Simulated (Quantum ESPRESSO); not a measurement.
**Run report: TaS$_{2}$, relaxation of cell and atoms (part 1 of 3)**

TaS$_{2}$ (P-3m1, 3 atoms in the cell), computed with Kohn-Sham DFT of a periodic cell, rev-vdW-DF2, PseudoDojo 0.4.1 SR PBE standard, no spin polarisation (Quantum ESPRESSO 7.5).

The structure derives from an entry of the Crystallography Open Database.

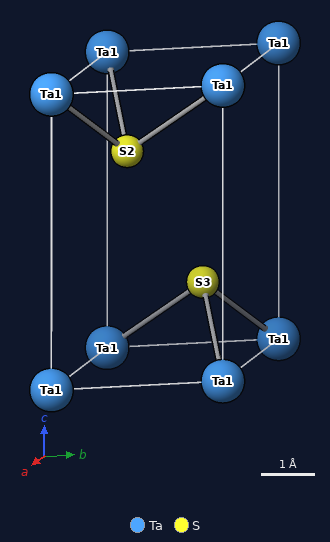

The structure (ball-and-stick view of the cell of the calculation, seen slightly off an axis; atoms are numbered from 1 in the order of the input). Near neighbours in the crystal (not all of them lie inside the picture): Ta has 6 S at 2.43 Å; S has 3 Ta at 2.43 Å.

### Results in brief

```csv
quantity,value
outcome,converged
space group (tolerance 0.01 Å),P-3m1 (164)
electrons treated,25
free energy,−2376.8553 eV
Fermi energy,10.355 eV
gap on the k-point mesh,none (metallic)
pressure,0.00 GPa
final volume,57.62 Å³
largest force (length of the vector) at the end,under 0.001 eV/Å
final cell,"a = 3.354 Å, b = 3.354 Å, c = 5.914 Å, α = 90.00°, β = 90.00°, γ = 120.00°"
hardware,"1 thread of Arm Neoverse V1, 24 GiB of memory available, shared host"
wall time,9.1 min
peak memory,0.13 GiB
```

### Notes

The record of the run, not the program, notes: potentials made for another functional. Notes on the run: SCF correction compared to forces is large. Points of doubt noted for this run: potentials made for another functional. Spin–orbit coupling is left out, which matters for Ta. The cell holds an odd number of electrons but the run has no spin polarisation, so it comes out as a metal.

### Input file
```
&CONTROL
  calculation = 'vc-relax'
  prefix = 'pwscf'
  outdir = './tmp'
  pseudo_dir = './pseudo'
  tprnfor = .true.
  tstress = .true.
  disk_io = 'low'
  nstep = 40
  forc_conv_thr = 0.0004
  etot_conv_thr = 1d-05
/
&SYSTEM
  ibrav = 0
  nat = 3
  ntyp = 2
  ecutwfc = 58
  nbnd = 19
  input_dft = 'vdw-df2-b86r'
  occupations = 'smearing'
  smearing = 'fd'
  degauss = 0.00367493
/
&ELECTRONS
  conv_thr = 6d-10
  electron_maxstep = 120
  mixing_beta = 0.5
/
&IONS
  ion_dynamics = 'bfgs'
/
&CELL
  cell_dynamics = 'bfgs'
  press = 0
  press_conv_thr = 0.3
/
ATOMIC_SPECIES
Ta   180.9479 Ta.upf
S     32.0600 S.upf
CELL_PARAMETERS bohr
   6.3305825175    0.0000000000    0.0000000000
  -3.1652912587    5.4824452809    0.0000000000
   0.0000000000    0.0000000000   11.0737950903
ATOMIC_POSITIONS bohr
Ta     0.0000000000    0.0000000000    0.0000000000
S      3.1652912591    1.8274817601    8.3053463177
S     -0.0000000003    3.6549635208    2.7684487726
K_POINTS automatic
9 9 5 0 0 0
```

Run as:
```bash
OMP_NUM_THREADS=1 pw.x -in pw.in > pw.out
```

### Log
```
This program is part of the open-source Quantum ESPRESSO suite
     for quantum simulation of materials; please cite
         "P. Giannozzi et al., J. Phys.:Condens. Matter 21 395502 (2009);
         "P. Giannozzi et al., J. Phys.:Condens. Matter 29 465901 (2017);
         "P. Giannozzi et al., J. Chem. Phys. 152 154105 (2020);
          URL
     in publications or presentations arising from this work. More details at

     IMPORTANT: XC functional enforced from input :
     Exchange-correlation= VDW-DF2-B86R
                           (   1   4  26   0   2   0   0)
     Any further DFT definition will be discarded
     Please, verify this is what you really want

     Message from routine setup:
     using ibrav=0 with symmetry is DISCOURAGED, use correct ibrav instead

     G-vector sticks info
     --------------------
     sticks:   dense  smooth     PW     G-vecs:    dense   smooth      PW
     Sum         649     649    199                22937    22937    3755

     Using Slab Decomposition

     bravais-lattice index     =            0
     lattice parameter (alat)  =       6.3306  a.u.
     unit-cell volume          =     384.3390 (a.u.)^3
     number of atoms/cell      =            3
     number of atomic types    =            2
     number of electrons       =        25.00
     number of Kohn-Sham states=           19
     kinetic-energy cutoff     =      58.0000  Ry
     charge density cutoff     =     232.0000  Ry
     scf convergence threshold =      6.0E-10
     mixing beta               =       0.5000
     number of iterations used =            8  plain     mixing
     energy convergence thresh.=      1.0E-05
     force convergence thresh. =      4.0E-04
     press convergence thresh. =      3.0E-01
     Exchange-correlation= VDW-DF2-B86R
                           (   1   4  26   0   2   0   0)
     nstep                     =           40

     celldm(1)=   6.330583  celldm(2)=   0.000000  celldm(3)=   0.000000
     celldm(4)=   0.000000  celldm(5)=   0.000000  celldm(6)=   0.000000

     crystal axes: (cart. coord. in units of alat)
               a(1) = (   1.000000   0.000000   0.000000 )
               a(2) = (  -0.500000   0.866025   0.000000 )
               a(3) = (   0.000000   0.000000   1.749254 )

     reciprocal axes: (cart. coord. in units 2 pi/alat)
               b(1) = (  1.000000  0.577350 -0.000000 )
               b(2) = (  0.000000  1.154701  0.000000 )
               b(3) = (  0.000000 -0.000000  0.571672 )

     PseudoPot. # 1 for Ta read from file:
     Ta.upf
     Pseudo is Norm-conserving + core correction, Zval = 13.0
     Generated using ONCVPSP code by D. R. Hamann
     Using radial grid of 1450 points,  8 beta functions with:
                l(1) =   0
                l(2) =   0
                l(3) =   1
                l(4) =   1
                l(5) =   2
                l(6) =   2
                l(7) =   3
                l(8) =   3

     PseudoPot. # 2 for S  read from file:
     S.upf
     Pseudo is Norm-conserving + core correction, Zval =  6.0
     Generated using ONCVPSP code by D. R. Hamann
     Using radial grid of 1146 points,  6 beta functions with:
                l(1) =   0
                l(2) =   0
                l(3) =   1
                l(4) =   1
                l(5) =   2
                l(6) =   2

     atomic species   valence    mass     pseudopotential
     Ta               13.00   180.94790     Ta( 1.00)
     S                 6.00    32.06000     S ( 1.00)

     12 Sym. Ops., with inversion, found

   Cartesian axes

     site n.     atom                  positions (alat units)
         1        Ta     tau(   1) = (   0.0000000   0.0000000   0.0000000  )
         2        S      tau(   2) = (   0.5000000   0.2886751   1.3119403  )
         3        S      tau(   3) = (  -0.0000000   0.5773503   0.4373134  )

     number of k points=    50  Fermi-Dirac smearing, width (Ry)=  0.0037
                       cart. coord. in units 2pi/alat
        k(    1) = (   0.0000000   0.0000000   0.0000000), wk =   0.0049383
        k(    2) = (   0.0000000   0.0000000   0.1143345), wk =   0.0098765
        k(    3) = (   0.0000000   0.0000000   0.2286689), wk =   0.0098765
        k(    4) = (   0.0000000   0.1283001   0.0000000), wk =   0.0296296
        k(    5) = (   0.0000000   0.1283001   0.1143345), wk =   0.0296296
        k(    6) = (   0.0000000   0.1283001   0.2286689), wk =   0.0296296
        k(    7) = (   0.0000000   0.2566001   0.0000000), wk =   0.0296296
        k(    8) = (   0.0000000   0.2566001   0.1143345), wk =   0.0296296
        k(    9) = (   0.0000000   0.2566001   0.2286689), wk =   0.0296296
        k(   10) = (   0.0000000   0.3849002   0.0000000), wk =   0.0296296
        k(   11) = (   0.0000000   0.3849002   0.1143345), wk =   0.0296296
        k(   12) = (   0.0000000   0.3849002   0.2286689), wk =   0.0296296
        k(   13) = (   0.0000000   0.5132002   0.0000000), wk =   0.0296296
        k(   14) = (   0.0000000   0.5132002   0.1143345), wk =   0.0296296
        k(   15) = (   0.0000000   0.5132002   0.2286689), wk =   0.0296296
        k(   16) = (   0.1111111   0.1924501   0.0000000), wk =   0.0296296
        k(   17) = (   0.1111111   0.1924501   0.1143345), wk =   0.0592593
        k(   18) = (   0.1111111   0.1924501   0.2286689), wk =   0.0592593
        k(   19) = (   0.1111111   0.3207501   0.0000000), wk =   0.0592593
        k(   20) = (   0.1111111   0.3207501   0.1143345), wk =   0.0592593
        k(   21) = (   0.1111111   0.3207501   0.2286689), wk =   0.0592593
        k(   22) = (   0.1111111   0.4490502   0.0000000), wk =   0.0592593
        k(   23) = (   0.1111111   0.4490502   0.1143345), wk =   0.0592593
        k(   24) = (   0.1111111   0.4490502   0.2286689), wk =   0.0592593
        k(   25) = (   0.1111111   0.5773503   0.0000000), wk =   0.0296296
        k(   26) = (   0.1111111   0.5773503   0.1143345), wk =   0.0592593
        k(   27) = (   0.1111111   0.5773503   0.2286689), wk =   0.0592593
        k(   28) = (   0.2222222   0.3849002   0.0000000), wk =   0.0296296
        k(   29) = (   0.2222222   0.3849002   0.1143345), wk =   0.0592593
        k(   30) = (   0.2222222   0.3849002   0.2286689), wk =   0.0592593
        k(   31) = (   0.2222222   0.5132002   0.0000000), wk =   0.0592593
        k(   32) = (   0.2222222   0.5132002   0.1143345), wk =   0.0592593
        k(   33) = (   0.2222222   0.5132002   0.2286689), wk =   0.0592593
        k(   34) = (   0.3333333   0.5773503   0.0000000), wk =   0.0098765
        k(   35) = (   0.3333333   0.5773503   0.1143345), wk =   0.0197531
        k(   36) = (   0.3333333   0.5773503   0.2286689), wk =   0.0197531
        k(   37) = (   0.0000000   0.1283001  -0.1143345), wk =   0.0296296
        k(   38) = (   0.0000000   0.1283001  -0.2286689), wk =   0.0296296
        k(   39) = (   0.0000000   0.2566001  -0.1143345), wk =   0.0296296
        k(   40) = (   0.0000000   0.2566001  -0.2286689), wk =   0.0296296
        k(   41) = (   0.0000000   0.3849002  -0.1143345), wk =   0.0296296
        k(   42) = (   0.0000000   0.3849002  -0.2286689), wk =   0.0296296
        k(   43) = (   0.0000000   0.5132002  -0.1143345), wk =   0.0296296
        k(   44) = (   0.0000000   0.5132002  -0.2286689), wk =   0.0296296
        k(   45) = (  -0.1111111   0.3207501  -0.1143345), wk =   0.0592593
        k(   46) = (  -0.1111111   0.3207501  -0.2286689), wk =   0.0592593
        k(   47) = (  -0.1111111   0.4490502  -0.1143345), wk =   0.0592593
        k(   48) = (  -0.1111111   0.4490502  -0.2286689), wk =   0.0592593
        k(   49) = (  -0.2222222   0.5132002  -0.1143345), wk =   0.0592593
        k(   50) = (  -0.2222222   0.5132002  -0.2286689), wk =   0.0592593

     Dense  grid:    22937 G-vectors     FFT dimensions: (  32,  32,  54)

     Initial potential from superposition of free atoms

     starting charge      24.9990, renormalised to      25.0000

     %%%%%%%%%%%%%%%%%%%%%%%%%%%%%%%%%%%%%%%%%%%%%%%%%%%%%%%%%%%%%%%%%%%%%%%%
     %                                                                      %
     % You are using vdW-DF, which was implemented by the Thonhauser group. %
     % Please cite the following two papers that made this development      %
     % possible and the two reviews that describe the various versions:     %
     %                                                                      %
     %   T. Thonhauser et al., PRL 115, 136402 (2015).                      %
     %   T. Thonhauser et al., PRB 76, 125112 (2007).                       %
     %   K. Berland et al., Rep. Prog. Phys. 78, 066501 (2015).             %
     %   D.C. Langreth et al., J. Phys.: Condens. Matter 21, 084203 (2009). %
     %                                                                      %
     % If you are calculating stress with vdW-DF, please also cite:         %
     %                                                                      %
     %   R. Sabatini et al., J. Phys.: Condens. Matter 24, 424209 (2012).   %
     %                                                                      %
     %%%%%%%%%%%%%%%%%%%%%%%%%%%%%%%%%%%%%%%%%%%%%%%%%%%%%%%%%%%%%%%%%%%%%%%%

     %%%%%%%%%%%%%%%%%%%%%%%%%%%%%%%%%%%%%%%%%%%%%%%%%%%%%%%%%%%%%%%%%%%%%%%%
     %                                                                      %
     %  vdW-DF NEWS:                                                        %
     %                                                                      %
     %  * vdW-DF3 is now available. DOI: 10.1021/acs.jctc.0c00471           %
     %    use with input_dft = 'vdW-DF3-opt1' or 'vdW-DF3-opt2'             %
     %                                                                      %
     %  * Unscreened and range-separated hybrid vdW-DF-cx functionals       %
     %    DOI: 10.1063/1.4986522 and 10.1088/1361-648X/ac2ad2               %
     %    use with input_dft = 'vdW-DF-cx0'    and 'vdW-DF-ahcx'            %
     %  * Unscreened and range-separated hybrid vdW-DF2-b86r functionals    %
     %    DOI: 10.1063/1.4986522 and DOI: 10.1103/PhysRevX.12.041003        %
     %    use with input_dft = 'vdW-DF2-br0' and 'vdW-DF2-ahbr'             %
     %                                                                      %
     %%%%%%%%%%%%%%%%%%%%%%%%%%%%%%%%%%%%%%%%%%%%%%%%%%%%%%%%%%%%%%%%%%%%%%%%

     Starting wfcs are   18 randomized atomic wfcs +    1 random wfcs

     Self-consistent Calculation

     iteration #  1     ecut=    58.00 Ry     beta= 0.50
     Davidson diagonalization with overlap
     ethr =  1.00E-02,  avg # of iterations =  5.0

     Threshold (ethr) on eigenvalues was too large:
     Diagonalizing with lowered threshold

     Davidson diagonalization with overlap
     ethr =  4.71E-04,  avg # of iterations =  2.2

     total energy              =    -174.65936378 Ry
     estimated scf accuracy    <       0.12542964 Ry

     iteration #  2     ecut=    58.00 Ry     beta= 0.50
     Davidson diagonalization with overlap
     ethr =  5.02E-04,  avg # of iterations =  2.0

     total energy              =    -174.67221892 Ry
     estimated scf accuracy    <       0.05279258 Ry

     iteration #  3     ecut=    58.00 Ry     beta= 0.50
     Davidson diagonalization with overlap
     ethr =  2.11E-04,  avg # of iterations =  2.6

     total energy              =    -174.68524375 Ry
     estimated scf accuracy    <       0.02281581 Ry

     iteration #  4     ecut=    58.00 Ry     beta= 0.50
     Davidson diagonalization with overlap
     ethr =  9.13E-05,  avg # of iterations =  1.3

     total energy              =    -174.68821839 Ry
     estimated scf accuracy    <       0.00064132 Ry

     iteration #  5     ecut=    58.00 Ry     beta= 0.50
     Davidson diagonalization with overlap
     ethr =  2.57E-06,  avg # of iterations =  6.1

     total energy              =    -174.68828279 Ry
     estimated scf accuracy    <       0.00011085 Ry

     iteration #  6     ecut=    58.00 Ry     beta= 0.50
     Davidson diagonalization with overlap
     ethr =  4.43E-07,  avg # of iterations =  1.8

     total energy              =    -174.68830374 Ry
     estimated scf accuracy    <       0.00000138 Ry

     iteration #  7     ecut=    58.00 Ry     beta= 0.50
     Davidson diagonalization with overlap
     ethr =  5.52E-09,  avg # of iterations =  3.5

     total energy              =    -174.68830439 Ry
     estimated scf accuracy    <       0.00000008 Ry

     iteration #  8     ecut=    58.00 Ry     beta= 0.50
     Davidson diagonalization with overlap
     ethr =  3.06E-10,  avg # of iterations =  3.0

     total energy              =    -174.68830442 Ry
     estimated scf accuracy    <          3.8E-09 Ry

     iteration #  9     ecut=    58.00 Ry     beta= 0.50
     Davidson diagonalization with overlap
     ethr =  1.54E-11,  avg # of iterations =  3.4

     total energy              =    -174.68830442 Ry
     estimated scf accuracy    <          1.1E-09 Ry

     iteration # 10     ecut=    58.00 Ry     beta= 0.50
     Davidson diagonalization with overlap
     ethr =  4.29E-12,  avg # of iterations =  2.0

     End of self-consistent calculation

          k = 0.0000 0.0000 0.0000 (  2901 PWs)   bands (ev):

   -58.1202 -24.6364 -24.6020 -24.6020  -4.5696  -2.4855   3.5834   6.3041
     6.3041   9.2379   9.7811   9.7811  10.5739  10.5739  10.8242  14.6501
    14.6501  15.7984  16.0920

          k = 0.0000 0.0000 0.1143 (  2889 PWs)   bands (ev):

   -58.1202 -24.6365 -24.6020 -24.6020  -4.4903  -2.6495   3.9303   6.3139
     6.3139   8.3892   9.7319   9.7319  10.5640  10.5640  11.3360  14.7905
    14.7905  15.7970  16.6245

          k = 0.0000 0.0000 0.2287 (  2865 PWs)   bands (ev):

   -58.1202 -24.6366 -24.6020 -24.6020  -4.3317  -2.9350   4.6755   6.3301
     6.3301   7.2080   9.6550   9.6550  10.5474  10.5474  11.7600  15.0315
    15.0315  16.0118  17.4862

          k = 0.0000 0.1283 0.0000 (  2877 PWs)   bands (ev):

   -58.1186 -24.6386 -24.6293 -24.6103  -4.3774  -2.4968   3.8139   6.0140
     6.4057   8.5091   9.1171   9.3515  10.5813  11.2750  11.2881  14.2801
    14.6293  16.7338  16.8981

          k = 0.0000 0.1283 0.1143 (  2888 PWs)   bands (ev):

   -58.1186 -24.6386 -24.6293 -24.6103  -4.3007  -2.6422   4.1127   5.9956
     6.3969   8.3616   8.7537   9.1419  10.6400  11.2760  11.7687  14.4315
    14.5533  16.5905  17.4345

          k = 0.0000 0.1283 0.2287 (  2867 PWs)   bands (ev):
```
